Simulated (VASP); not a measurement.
## Efg calculation, with input and output: FeSb$_{2}$S$_{4}$ (part 4 of 5)

Continued. System: FeSb$_{2}$S$_{4}$ (Pnma, 28 atoms in the cell). Method: Kohn-Sham DFT of a periodic cell, PBEsol, DFT+U, VASP PAW PBE potentials, minimal, spin-polarised (VASP 6.6.1); cutoff 500 eV, 2×6×2 k-mesh, fermi-dirac of 0.02 eV, collinear spins. The structure derives from an entry of the Crystallography Open Database.

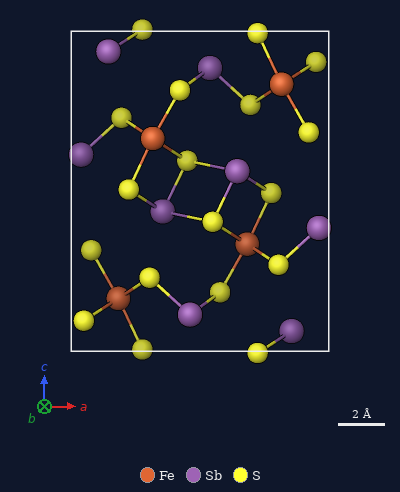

Fig. 1: The structure as given in the input (ball-and-stick view of the cell of the calculation, along the b axis). An atom can appear more than once, as a periodic image.

### Parts of OUTCAR, continued
```
 k-point     1 :       0.0000    0.0000    0.0000
  band No.  band energies     occupation
      1      -8.9672      1.00000
      2      -8.7236      1.00000
      3      -8.5145      1.00000
      4      -8.3755      1.00000
      5      -8.2697      1.00000
      6      -8.2444      1.00000
      7      -8.0869      1.00000
      8      -7.9688      1.00000
      9      -7.0677      1.00000
     10      -6.9035      1.00000
     11      -6.8574      1.00000
     12      -6.8055      1.00000
     13      -6.6316      1.00000
     14      -6.5861      1.00000
     15      -6.5557      1.00000
     16      -6.4898      1.00000
     17      -3.4558      1.00000
     18      -3.3947      1.00000
     19      -3.2347      1.00000
     20      -2.8963      1.00000
     21      -2.7780      1.00000
     22      -2.2081      1.00000
     23      -1.9522      1.00000
     24      -1.9031      1.00000
     25       0.5110      1.00000
     26       0.5601      1.00000
     27       0.8482      1.00000
     28       0.9497      1.00000
     29       1.0079      1.00000
     30       1.0999      1.00000
     31       1.1029      1.00000
     32       1.4154      1.00000
     33       1.4977      1.00000
     34       1.7609      1.00000
     35       1.8874      1.00000
     36       2.0043      1.00000
     37       2.1860      1.00000
     38       2.2676      1.00000
     39       2.2919      1.00000
     40       2.3054      1.00000
     41       2.3480      1.00000
     42       2.4086      1.00000
     43       2.5094      1.00000
     44       2.5178      1.00000
     45       2.6796      1.00000
     46       2.7103      1.00000
     47       2.7235      1.00000
     48       2.8515      1.00000
     49       2.9458      1.00000
     50       3.4463      1.00000
     51       3.5237      1.00000
     52       3.5652      1.00000
     53       3.5869      1.00000
     54       3.5926      1.00000
     55       3.7362      1.00000
     56       3.7401      1.00000
     57       3.7950      1.00000
     58       3.8930      1.00000
     59       3.9514      1.00000
     60       3.9707      1.00000
     61       4.0399      1.00000
     62       4.1431      1.00000
     63       4.1606      1.00000
     64       4.2145      1.00000
     65       4.2960      1.00000
     66       4.4893      1.00000
     67       4.5582      1.00000
     68       4.5780      1.00000
     69       4.5903      1.00000
     70       4.6011      1.00000
     71       4.6662      1.00000
     72       4.7359      1.00000
     73       4.8132      1.00000
     74       4.8299      1.00000
     75       4.9879      1.00000
     76       5.2044      1.00000
     77       6.5593      0.00000
     78       6.5927      0.00000
     79       6.7663      0.00000
     80       6.8922      0.00000
     81       7.0615      0.00000
     82       7.1136      0.00000
     83       7.1302      0.00000
     84       7.2691      0.00000
     85       7.3336      0.00000
     86       7.3689      0.00000
     87       7.5466      0.00000
     88       7.6308      0.00000
     89       7.6677      0.00000
     90       7.7804      0.00000
     91       7.8492      0.00000
     92       7.9013      0.00000
     93       7.9352      0.00000
     94       7.9652      0.00000
     95       8.1302      0.00000
     96       8.1502      0.00000

 k-point     2 :       0.5000    0.0000    0.0000
  band No.  band energies     occupation
      1      -8.7884      1.00000
      2      -8.7884      1.00000
      3      -8.5530      1.00000
      4      -8.5530      1.00000
      5      -8.3904      1.00000
      6      -8.3904      1.00000
      7      -7.7643      1.00000
      8      -7.7643      1.00000
      9      -7.0193      1.00000
     10      -7.0193      1.00000
     11      -6.8435      1.00000
     12      -6.8435      1.00000
     13      -6.6571      1.00000
     14      -6.6571      1.00000
     15      -6.5226      1.00000
     16      -6.5226      1.00000
     17      -3.6356      1.00000
     18      -3.6356      1.00000
     19      -2.6077      1.00000
     20      -2.6077      1.00000
     21      -2.4526      1.00000
     22      -2.4526      1.00000
     23      -2.2334      1.00000
     24      -2.2334      1.00000
     25       0.6069      1.00000
     26       0.6069      1.00000
     27       0.7526      1.00000
     28       0.7526      1.00000
     29       1.1230      1.00000
     30       1.1230      1.00000
     31       1.3703      1.00000
     32       1.3703      1.00000
     33       1.7092      1.00000
     34       1.7092      1.00000
     35       2.0218      1.00000
     36       2.0218      1.00000
     37       2.1258      1.00000
     38       2.1258      1.00000
     39       2.1847      1.00000
     40       2.1847      1.00000
     41       2.2413      1.00000
     42       2.2413      1.00000
     43       2.2733      1.00000
     44       2.2733      1.00000
     45       2.8795      1.00000
     46       2.8795      1.00000
     47       2.9697      1.00000
     48       2.9697      1.00000
     49       3.1156      1.00000
     50       3.1156      1.00000
     51       3.5147      1.00000
     52       3.5147      1.00000
     53       3.6614      1.00000
     54       3.6614      1.00000
     55       3.6703      1.00000
     56       3.6703      1.00000
     57       3.9140      1.00000
     58       3.9140      1.00000
     59       4.0448      1.00000
     60       4.0448      1.00000
     61       4.1863      1.00000
     62       4.1863      1.00000
     63       4.1995      1.00000
     64       4.1995      1.00000
     65       4.4988      1.00000
     66       4.4988      1.00000
     67       4.5061      1.00000
     68       4.5061      1.00000
     69       4.5490      1.00000
     70       4.5490      1.00000
     71       4.6191      1.00000
     72       4.6191      1.00000
     73       4.6214      1.00000
     74       4.6214      1.00000
     75       5.1787      1.00000
     76       5.1787      1.00000
     77       6.4990      0.00000
     78       6.4990      0.00000
     79       7.0294      0.00000
     80       7.0294      0.00000
     81       7.1625      0.00000
     82       7.1625      0.00000
     83       7.2618      0.00000
     84       7.2618      0.00000
     85       7.5245      0.00000
     86       7.5245      0.00000
     87       7.5614      0.00000
     88       7.5614      0.00000
     89       7.5630      0.00000
     90       7.5630      0.00000
     91       7.8054      0.00000
     92       7.8054      0.00000
     93       7.9036      0.00000
     94       7.9036      0.00000
     95       8.0380      0.00000
     96       8.0380      0.00000

 k-point     3 :       0.0000    0.1667    0.0000
  band No.  band energies     occupation
      1      -8.7458      1.00000
      2      -8.5088      1.00000
      3      -8.3081      1.00000
      4      -8.1704      1.00000
      5      -8.0675      1.00000
      6      -8.0480      1.00000
      7      -7.8927      1.00000
      8      -7.7752      1.00000
      9      -6.9842      1.00000
     10      -6.8049      1.00000
     11      -6.7925      1.00000
     12      -6.7207      1.00000
     13      -6.5855      1.00000
     14      -6.5503      1.00000
     15      -6.5281      1.00000
     16      -6.4718      1.00000
     17      -3.4459      1.00000
     18      -3.3489      1.00000
     19      -3.2905      1.00000
     20      -2.9054      1.00000
     21      -2.8649      1.00000
     22      -2.3203      1.00000
     23      -2.2681      1.00000
     24      -2.1497      1.00000
     25       0.4974      1.00000
     26       0.5564      1.00000
     27       0.6272      1.00000
     28       0.8114      1.00000
     29       0.9563      1.00000
     30       0.9864      1.00000
     31       1.0843      1.00000
     32       1.0874      1.00000
     33       1.1536      1.00000
     34       1.1546      1.00000
     35       1.2160      1.00000
     36       1.3274      1.00000
     37       1.4567      1.00000
     38       1.6037      1.00000
     39       1.6365      1.00000
     40       1.7479      1.00000
     41       1.9457      1.00000
     42       2.0104      1.00000
     43       2.4113      1.00000
     44       2.4718      1.00000
     45       2.5023      1.00000
     46       2.6416      1.00000
     47       2.6444      1.00000
     48       2.8380      1.00000
     49       3.1871      1.00000
     50       3.1988      1.00000
     51       3.2155      1.00000
     52       3.2906      1.00000
     53       3.4495      1.00000
     54       3.4635      1.00000
     55       3.5002      1.00000
     56       3.5037      1.00000
     57       3.5968      1.00000
     58       3.6630      1.00000
     59       3.7985      1.00000
     60       3.8974      1.00000
     61       4.0220      1.00000
     62       4.0522      1.00000
     63       4.0763      1.00000
     64       4.1160      1.00000
     65       4.1576      1.00000
     66       4.1808      1.00000
     67       4.2697      1.00000
     68       4.4004      1.00000
     69       4.4428      1.00000
     70       4.5060      1.00000
     71       4.6646      1.00000
     72       4.7454      1.00000
     73       4.8698      1.00000
     74       4.8998      1.00000
     75       4.9085      1.00000
     76       4.9354      1.00000
     77       7.1619      0.00000
     78       7.2527      0.00000
     79       7.2643      0.00000
     80       7.2755      0.00000
     81       7.3168      0.00000
     82       7.4110      0.00000
     83       7.4531      0.00000
     84       7.4939      0.00000
     85       7.5303      0.00000
     86       7.5647      0.00000
     87       7.6043      0.00000
     88       7.6502      0.00000
     89       7.7290      0.00000
     90       7.7447      0.00000
     91       7.8330      0.00000
     92       7.9078      0.00000
     93       7.9420      0.00000
     94       8.1159      0.00000
     95       8.2202      0.00000
     96       8.2972      0.00000

 k-point     4 :       0.5000    0.1667    0.0000
  band No.  band energies     occupation
      1      -8.5735      1.00000
      2      -8.5735      1.00000
      3      -8.3409      1.00000
      4      -8.3409      1.00000
      5      -8.1856      1.00000
      6      -8.1856      1.00000
      7      -7.5833      1.00000
      8      -7.5833      1.00000
      9      -6.9211      1.00000
     10      -6.9211      1.00000
     11      -6.7769      1.00000
     12      -6.7769      1.00000
     13      -6.6062      1.00000
     14      -6.6062      1.00000
     15      -6.4988      1.00000
     16      -6.4988      1.00000
     17      -3.6028      1.00000
     18      -3.6028      1.00000
     19      -2.7564      1.00000
     20      -2.7564      1.00000
     21      -2.5743      1.00000
     22      -2.5743      1.00000
     23      -2.3588      1.00000
     24      -2.3588      1.00000
     25       0.6153      1.00000
     26       0.6153      1.00000
     27       0.7118      1.00000
     28       0.7118      1.00000
     29       0.8338      1.00000
     30       0.8338      1.00000
     31       1.0628      1.00000
     32       1.0628      1.00000
     33       1.1969      1.00000
     34       1.1969      1.00000
     35       1.2830      1.00000
     36       1.2830      1.00000
     37       1.4269      1.00000
     38       1.4269      1.00000
     39       2.0041      1.00000
     40       2.0041      1.00000
     41       2.1691      1.00000
     42       2.1691      1.00000
     43       2.2885      1.00000
     44       2.2885      1.00000
     45       2.4246      1.00000
     46       2.4246      1.00000
     47       2.6328      1.00000
     48       2.6328      1.00000
     49       2.9667      1.00000
     50       2.9667      1.00000
     51       3.1099      1.00000
     52       3.1099      1.00000
     53       3.4030      1.00000
     54       3.4030      1.00000
     55       3.5999      1.00000
     56       3.5999      1.00000
     57       3.6421      1.00000
     58       3.6421      1.00000
     59       4.0320      1.00000
     60       4.0320      1.00000
     61       4.0785      1.00000
     62       4.0785      1.00000
     63       4.1602      1.00000
     64       4.1602      1.00000
     65       4.2399      1.00000
     66       4.2399      1.00000
     67       4.3588      1.00000
     68       4.3588      1.00000
     69       4.5745      1.00000
     70       4.5745      1.00000
     71       4.6894      1.00000
     72       4.6894      1.00000
     73       4.8660      1.00000
     74       4.8660      1.00000
     75       4.9285      1.00000
     76       4.9285      1.00000
     77       7.1840      0.00000
     78       7.1840      0.00000
     79       7.2643      0.00000
     80       7.2643      0.00000
     81       7.3733      0.00000
     82       7.3733      0.00000
     83       7.4395      0.00000
     84       7.4395      0.00000
     85       7.5458      0.00000
     86       7.5458      0.00000
     87       7.5810      0.00000
     88       7.5810      0.00000
     89       7.7705      0.00000
     90       7.7705      0.00000
     91       7.8746      0.00000
     92       7.8746      0.00000
     93       8.0434      0.00000
     94       8.0435      0.00000
     95       8.1836      0.00000
     96       8.1839      0.00000

 k-point     5 :       0.0000    0.3333    0.0000
  band No.  band energies     occupation
      1      -8.1244      1.00000
      2      -7.9141      1.00000
      3      -7.7472      1.00000
      4      -7.6231      1.00000
      5      -7.5397      1.00000
      6      -7.5261      1.00000
      7      -7.3844      1.00000
      8      -7.2731      1.00000
      9      -6.8416      1.00000
     10      -6.7167      1.00000
     11      -6.6677      1.00000
     12      -6.6366      1.00000
     13      -6.6145      1.00000
     14      -6.6011      1.00000
     15      -6.5813      1.00000
     16      -6.5223      1.00000
     17      -3.6005      1.00000
     18      -3.5337      1.00000
     19      -3.3870      1.00000
     20      -3.2773      1.00000
     21      -3.1932      1.00000
     22      -3.0515      1.00000
     23      -2.8045      1.00000
     24      -2.7569      1.00000
     25      -0.1691      1.00000
     26      -0.1272      1.00000
     27       0.0280      1.00000
     28       0.1793      1.00000
     29       0.3488      1.00000
     30       0.3726      1.00000
     31       0.3956      1.00000
     32       0.7363      1.00000
     33       0.9724      1.00000
     34       1.0085      1.00000
     35       1.0603      1.00000
     36       1.0804      1.00000
     37       1.4479      1.00000
     38       1.5228      1.00000
     39       1.6538      1.00000
     40       1.7803      1.00000
     41       1.8461      1.00000
     42       1.8550      1.00000
     43       1.8832      1.00000
     44       2.1232      1.00000
     45       2.1782      1.00000
     46       2.2405      1.00000
     47       2.2452      1.00000
     48       2.3447      1.00000
     49       2.5416      1.00000
     50       2.7349      1.00000
     51       2.7681      1.00000
     52       2.8328      1.00000
     53       2.9042      1.00000
     54       3.1344      1.00000
     55       3.1428      1.00000
     56       3.4102      1.00000
     57       3.5224      1.00000
     58       3.6117      1.00000
     59       3.6211      1.00000
     60       3.6361      1.00000
     61       3.6461      1.00000
     62       3.7509      1.00000
     63       3.7666      1.00000
     64       3.7759      1.00000
     65       3.9167      1.00000
     66       4.0311      1.00000
     67       4.0885      1.00000
     68       4.1624      1.00000
     69       4.2214      1.00000
     70       4.2589      1.00000
     71       4.2936      1.00000
     72       4.3630      1.00000
     73       4.5969      1.00000
     74       4.7758      1.00000
     75       4.8503      1.00000
     76       4.9510      1.00000
     77       6.6911      0.00000
     78       6.7637      0.00000
     79       7.1716      0.00000
     80       7.1961      0.00000
     81       7.4933      0.00000
     82       7.5044      0.00000
     83       7.5178      0.00000
     84       7.5588      0.00000
     85       7.5914      0.00000
     86       7.6523      0.00000
     87       7.6883      0.00000
     88       7.7819      0.00000
     89       7.7995      0.00000
     90       7.9125      0.00000
     91       7.9791      0.00000
     92       7.9877      0.00000
     93       8.2256      0.00000
     94       8.2769      0.00000
     95       8.3386      0.00000
     96       8.3670      0.00000

 [... the levels of 10 k-points are left out ...]
```

Cost: the VASP run behind this (28 atoms in its input) took 2 h of wall time on one MPI rank of Intel Xeon Platinum 8259CL (Skylake/Cascade Lake). Command: `mpirun -np 1 vasp_std > vasp.out`. The host was shared, so the time is rough.
